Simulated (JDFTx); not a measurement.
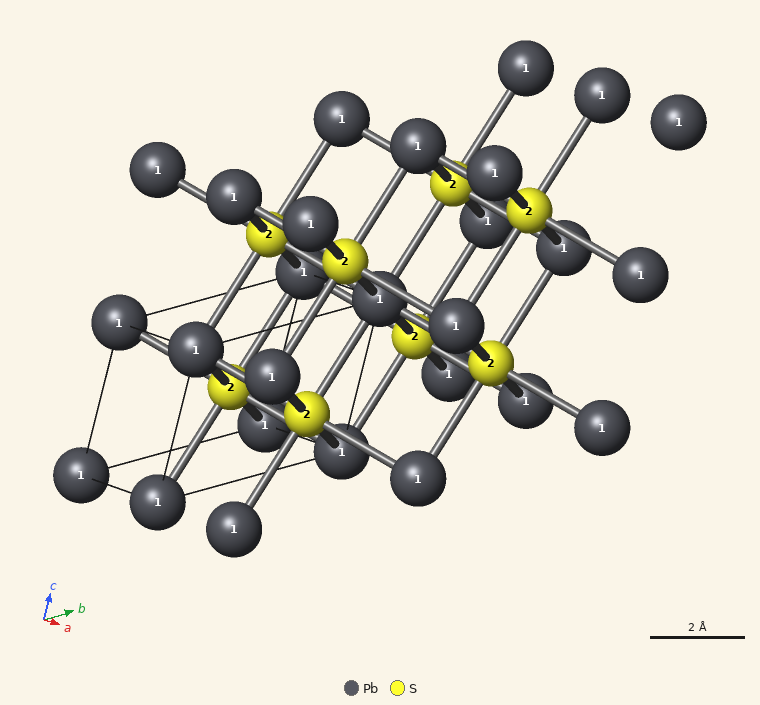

*The structure as given in the input (ball-and-stick view of the cell of the calculation, repeated 2 × 2 × 2, seen slightly off an axis; atoms are numbered from 1 in the order of the input). An atom can appear more than once, as a periodic image.*

**Geometry relaxation, with input and output: PbS**

The run: geometry relaxation of PbS (Immm, 2 atoms in the cell). Method and program: Kohn-Sham DFT of a periodic cell, PBEsol, PseudoDojo-SR-PBEsol-0.4-stringent, no spin polarisation (JDFTx 1.7.0 (patched build)).

The structure derives from an entry of the Crystallography Open Database. It belongs to a series of runs on one base structure; here: relaxed cell strained by -0.01 in Voigt component 4.

### The input
```
lattice \
    0.0000000000     5.5363499970     5.5363499970 \
    5.5086682469    -0.0276817499     5.5363499970 \
    5.5086682469     5.5363499970    -0.0276817499
coords-type Lattice
ion Pb     0.0000000000     0.0000000000     0.0000000000 1
ion S      0.5000000100     0.5000000100     0.5000000100 1

ion-species pseudo/Pb.upf
ion-species pseudo/S.upf
elec-cutoff 45 360
elec-ex-corr gga-PBEsol
kpoint-folding 3 3 3
elec-smearing MP1 0.0036749322
elec-n-bands 21
electronic-SCF nIterations 100 energyDiffThreshold 1e-10
electronic-minimize nIterations 30 energyDiffThreshold 1e-7
forces-output-coords Cartesian
ionic-minimize nIterations 20 energyDiffThreshold 1e-8 knormThreshold 2e-5

dump-name run.$VAR
dump End Ecomponents EigStats BandEigs Kpoints Forces Stress
```

Machine: 1 thread of Arm Neoverse V2, 24 GiB of memory available, shared host.

Launch command:
```bash
jdftx -c 1 -i PbS.in -o PbS.out
```

### Output
```
*************** JDFTx 1.7.0 (patched build) ***************

Input parsed successfully to the following command list (including defaults):
[... the input with its defaults ...]

---------- Setting up symmetries ----------

Found 8 point-group symmetries of the bravais lattice
Found 8 space-group symmetries with basis
Applied RMS atom displacement 9.5573e-08 bohrs to make symmetries exact.

---------- Initializing the Grid ----------
R =
[            0      5.53635      5.53635  ]
[      5.50867   -0.0276817      5.53635  ]
[      5.50867      5.53635   -0.0276817  ]
unit cell volume = 339.383
G =
[  -0.567448     0.5703     0.5703  ]
[   0.567448  -0.564625   0.564625  ]
[   0.567448   0.564625  -0.564625  ]
Minimum fftbox size, Smin = [  68  68  68  ]
Chosen fftbox size, S = [  70  70  70  ]

---------- Initializing tighter grid for wavefunction operations ----------
R =
[            0      5.53635      5.53635  ]
[      5.50867   -0.0276817      5.53635  ]
[      5.50867      5.53635   -0.0276817  ]
unit cell volume = 339.383
G =
[  -0.567448     0.5703     0.5703  ]
[   0.567448  -0.564625   0.564625  ]
[   0.567448   0.564625  -0.564625  ]
Minimum fftbox size, Smin = [  48  48  48  ]
Chosen fftbox size, S = [  48  48  48  ]

---------- Exchange Correlation functional ----------
Initalized PBEsol GGA exchange.
Initalized PBEsol GGA correlation.

---------- Setting up pseudopotentials ----------
Width of ionic core gaussian charges (only for fluid interactions / plotting) set to 0

Reading pseudopotential file 'pseudo/Pb.upf':
  'Pb' pseudopotential, 'PBESOL' functional
  Generated using ONCVPSP code by D. R. Hamann
  22 valence electrons, 5 orbitals, 6 projectors, 1001 radial grid points, with lMax = 2
    5S    l: 0   occupation:  2.0   eigenvalue: -5.298877
    5P    l: 1   occupation:  6.0   eigenvalue: -3.153543
    5D    l: 2   occupation: 10.0   eigenvalue: -0.777665
    6S    l: 0   occupation:  2.0   eigenvalue: -0.444510
    6P    l: 1   occupation:  2.0   eigenvalue: -0.129233
  Core radius for overlap checks: 1.45 bohrs.

Reading pseudopotential file 'pseudo/S.upf':
  'S' pseudopotential, 'PBESOL' functional
  Generated using ONCVPSP code by D. R. Hamann
  6 valence electrons, 2 orbitals, 6 projectors, 1001 radial grid points, with lMax = 2
    3S    l: 0   occupation:  2.0   eigenvalue: -0.631879
    3P    l: 1   occupation:  4.0   eigenvalue: -0.256451
  Core radius for overlap checks: 1.58 bohrs.

Initialized 2 species with 2 total atoms.

Folded 1 k-points by 3x3x3 to 27 k-points.

---------- Setting up k-points, bands, fillings ----------
Reduced to 8 k-points under symmetry.
Computing the number of bands and number of electrons
Calculating initial fillings.
nElectrons:  28.000000   nBands: 21   nStates: 8

----- Setting up reduced wavefunction bases (one per k-point) -----
average nbasis = 4895.815 , ideal nbasis = 4893.308

---------- Setting up ewald sum ----------
Optimum gaussian width for ewald sums = 2.513799 bohr.
Real space sum over 1331 unit cells with max indices [  5  5  5  ]
Reciprocal space sum over 2197 terms with max indices [  6  6  6  ]

---------- Allocating electronic variables ----------
Initializing wave functions:  linear combination of atomic orbitals
Note: number of bands (21) exceeds available atomic orbitals (17)
Pb pseudo-atom occupations:   s ( 2 2 )  p ( 6 2 )  d ( 10 )
S pseudo-atom occupations:   s ( 2 )  p ( 4 )
	FillingsUpdate:  mu: +0.429394602  nElectrons: 28.000000
LCAOMinimize: Iter:   0  F: -205.8217155458555112  |grad|_K:  5.634e-03  alpha:  1.000e+00
	FillingsUpdate:  mu: +0.411527554  nElectrons: 28.000000
LCAOMinimize: Iter:   1  F: -205.8469948163454433  |grad|_K:  1.009e-03  alpha:  3.594e-01  linmin: -3.400e-01  cgtest:  9.182e-01
LCAOMinimize: Encountered beta<0, resetting CG.
	FillingsUpdate:  mu: +0.410101447  nElectrons: 28.000000
LCAOMinimize: Iter:   2  F: -205.8477357497381490  |grad|_K:  2.998e-05  alpha:  4.142e-01  linmin:  2.828e-01  cgtest: -5.995e-01
	FillingsUpdate:  mu: +0.410095329  nElectrons: 28.000000
LCAOMinimize: Iter:   3  F: -205.8477366169601055  |grad|_K:  1.956e-05  alpha:  8.853e-01  linmin:  8.464e-05  cgtest:  6.363e-01
	FillingsUpdate:  mu: +0.410120692  nElectrons: 28.000000
LCAOMinimize: Iter:   4  F: -205.8477368897731594  |grad|_K:  8.486e-07  alpha:  4.043e-01  linmin:  2.967e-03  cgtest: -8.068e-03
LCAOMinimize: Converged (|Delta F|<1.000000e-06 for 2 iters).

-------- Electronic minimization -----------
Will mix electronic density at each iteration.
	FillingsUpdate:  mu: +0.410120692  nElectrons: 28.000000
	FillingsUpdate:  mu: +0.395313032  nElectrons: 28.000000
SCF: Cycle:  0   F: -205.877202584605072   dF: -2.947e-02   |Residual|: 3.592e-02   |deigs|: 1.185e-01
	FillingsUpdate:  mu: +0.392319205  nElectrons: 28.000000
SCF: Cycle:  1   F: -205.879750780510960   dF: -2.548e-03   |Residual|: 1.021e-02   |deigs|: 1.009e-02
	FillingsUpdate:  mu: +0.392004875  nElectrons: 28.000000
SCF: Cycle:  2   F: -205.879829447008518   dF: -7.867e-05   |Residual|: 4.411e-03   |deigs|: 1.153e-03
	FillingsUpdate:  mu: +0.392235682  nElectrons: 28.000000
SCF: Cycle:  3   F: -205.879834632106906   dF: -5.185e-06   |Residual|: 6.169e-04   |deigs|: 2.696e-04
	FillingsUpdate:  mu: +0.392316849  nElectrons: 28.000000
SCF: Cycle:  4   F: -205.879835842369147   dF: -1.210e-06   |Residual|: 1.812e-04   |deigs|: 2.413e-04
	FillingsUpdate:  mu: +0.392328126  nElectrons: 28.000000
SCF: Cycle:  5   F: -205.879836186663653   dF: -3.443e-07   |Residual|: 1.153e-04   |deigs|: 3.256e-05
	FillingsUpdate:  mu: +0.392353314  nElectrons: 28.000000
SCF: Cycle:  6   F: -205.879836324195765   dF: -1.375e-07   |Residual|: 3.492e-05   |deigs|: 3.372e-05
	FillingsUpdate:  mu: +0.392349627  nElectrons: 28.000000
SCF: Cycle:  7   F: -205.879836365309018   dF: -4.111e-08   |Residual|: 1.102e-05   |deigs|: 1.430e-05
	FillingsUpdate:  mu: +0.392350087  nElectrons: 28.000000
SCF: Cycle:  8   F: -205.879836380011824   dF: -1.470e-08   |Residual|: 5.924e-06   |deigs|: 8.776e-06
	FillingsUpdate:  mu: +0.392350569  nElectrons: 28.000000
SCF: Cycle:  9   F: -205.879836386433198   dF: -6.421e-09   |Residual|: 2.183e-06   |deigs|: 8.386e-06
	FillingsUpdate:  mu: +0.392350638  nElectrons: 28.000000
SCF: Cycle: 10   F: -205.879836388545556   dF: -2.112e-09   |Residual|: 1.943e-06   |deigs|: 5.219e-06
	FillingsUpdate:  mu: +0.392350618  nElectrons: 28.000000
SCF: Cycle: 11   F: -205.879836389398548   dF: -8.530e-10   |Residual|: 1.201e-06   |deigs|: 4.012e-06
	FillingsUpdate:  mu: +0.392350757  nElectrons: 28.000000
SCF: Cycle: 12   F: -205.879836389754900   dF: -3.564e-10   |Residual|: 1.289e-06   |deigs|: 3.075e-06
	FillingsUpdate:  mu: +0.392350614  nElectrons: 28.000000
SCF: Cycle: 13   F: -205.879836389902664   dF: -1.478e-10   |Residual|: 7.371e-07   |deigs|: 2.523e-06
	FillingsUpdate:  mu: +0.392350614  nElectrons: 28.000000
SCF: Cycle: 14   F: -205.879836389966584   dF: -6.392e-11   |Residual|: 8.431e-07   |deigs|: 2.012e-06
	FillingsUpdate:  mu: +0.392350636  nElectrons: 28.000000
SCF: Cycle: 15   F: -205.879836389998133   dF: -3.155e-11   |Residual|: 7.229e-07   |deigs|: 1.903e-06
SCF: Converged (|Delta E|<1.000000e-10 for 2 iters).

Setting wave functions to eigenvectors of Hamiltonian

# Stress tensor in Cartesian coordinates [Eh/a0^3]:
[  5.75928e-08            0            0  ]
[            0  2.69501e-08 -6.16636e-06  ]
[            0 -6.16636e-06  2.69501e-08  ]

# Ionic positions in lattice coordinates:
ion Pb   0.000000005000000   0.000000005000000   0.000000005000000 1
ion S   0.500000005000000   0.500000005000000   0.500000005000000 1

# Forces in Cartesian coordinates:
force Pb  -0.000000000000000  -0.000000000000000   0.000000000000000 1
force S   0.000000000000000  -0.000000000000000   0.000000000000000 1

# Energy components:
   Eewald =     -120.6497326635240199
       EH =       63.7281214353739358
     Eloc =     -204.8126883742295377
      Enl =       15.1990334820250901
      Exc =      -36.8393855650415247
 Exc_core =       14.7655228581950819
       KE =       62.7292924372027798
-------------------------------------
     Etot =     -205.8798363899981609
       TS =       -0.0000000000000281
-------------------------------------
        F =     -205.8798363899981325

IonicMinimize: Iter:   0  F: -205.879836389998133  |grad|_K:  2.222e-45
IonicMinimize: Converged (|grad|_K<2.000000e-05).

#--- Lowdin population analysis ---
# oxidation-state Pb +0.427
# oxidation-state S -0.373

Dumping 'run.eigStats' ...
	eMin: -4.754719 at state 0 ( [ +0.000000 +0.000000 +0.000000 ] spin 0 )
	HOMO: +0.353127 at state 1 ( [ +0.000000 +0.000000 +0.333333 ] spin 0 )
	mu  : +0.392351
	LUMO: +0.430992 at state 4 ( [ +0.333333 +0.000000 +0.000000 ] spin 0 )
	eMax: +0.834390 at state 4 ( [ +0.333333 +0.000000 +0.000000 ] spin 0 )
	HOMO-LUMO gap: +0.077865
	Optical gap  : +0.078590 at state 4 ( [ +0.333333 +0.000000 +0.000000 ] spin 0 )
Done!
```

### Key numbers

- outcome: converged
- space group (tolerance 0.01 Å): Immm (71)
- electrons treated: 28
- free energy: −5602.2757 eV
- gap on the k-point mesh: 2.12 eV
- pressure: 0.00 GPa
- final volume: 50.29 Å³
- largest force (length of the vector): under 0.001 eV/Å
- wall time: 46 s
- peak memory: 0.16 GiB

### Remarks

Points of doubt noted for this run: coarse mesh; this smearing in a gap. Spin–orbit coupling is left out, which matters for Pb.
